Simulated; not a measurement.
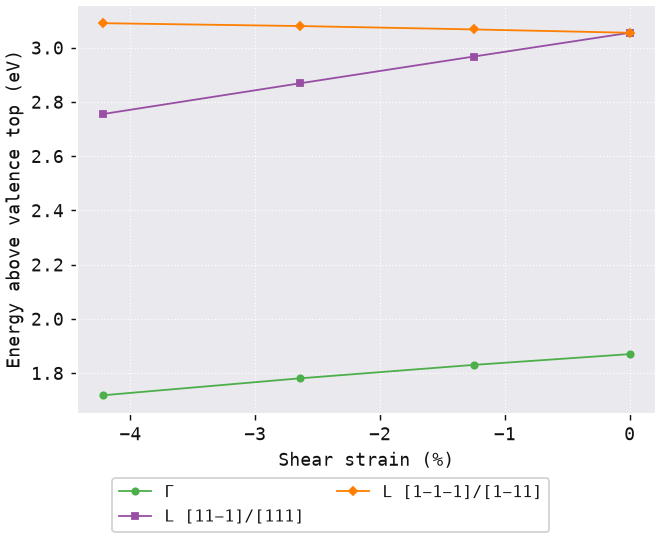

Lowest conduction level at each named k point, counted from the valence-band top at Γ.

System: zincblende ZnSe, space group F-43m (No. 216), 2 atoms in the primitive cell, relaxed with r2SCAN; unstrained, cubic a = 5.665 Å. The cell is sheared in the xy plane (engineering strain), and the atoms are relaxed again with r2SCAN. Points keep the names of the unstrained cell; those that the strain makes unlike carry their directions on the cubic axes x, y, z. Method: r2SCAN, built-in PAW set, no spin polarisation, no spin-orbit coupling, 8×8×8 k mesh, 500 eV cutoff.

Question: How does the strain split the L points of the conduction band?

Answer: Unstrained, the L points are equivalent. At −4.22 % the lowest conduction level is 2.75 eV at L [11−1]/[111] and 3.09 eV at L [1−1−1]/[1−11] above the valence top, a splitting of 0.33 eV, or 79 meV for each 1 % of strain on average.

Question: Which of these conduction levels is lowest, and does that change?

Answer: The lowest is the one at Γ, over the whole range, so among these points the gap stays direct.

The values:
| strain | Γ (eV) | L [11−1]/[111] (eV) | L [1−1−1]/[1−11] (eV) |
| --- | --- | --- | --- |
| −4.22 % | 1.72 | 2.75 | 3.09 |
| −2.64 % | 1.78 | 2.87 | 3.08 |
| −1.25 % | 1.83 | 2.97 | 3.07 |
| 0 % | 1.87 | 3.05 | 3.05 |

The strain splits the threefold valence top at Γ, and levels count from its highest part. Spin-orbit coupling is left out, which matters for Se. The PAW data sets were made with another functional. LDA, GGA and most meta-GGA functionals understate gaps. The usual form of ZnSe is zincblende.

Cost: 4 timed runs behind this (r2SCAN single point; inputs of 2 atoms) took 1.9 to 7.7 s of wall time each, on 4 threads of various AMD EPYC and Intel Xeon processors. Launch command: `dft run input.yaml --threads 4 --pin off --max-ram 5529MiB --backend cpu --events-out ev --progress --plain --runs-dir out`. The hosts were shared with other jobs. The program was a development build.
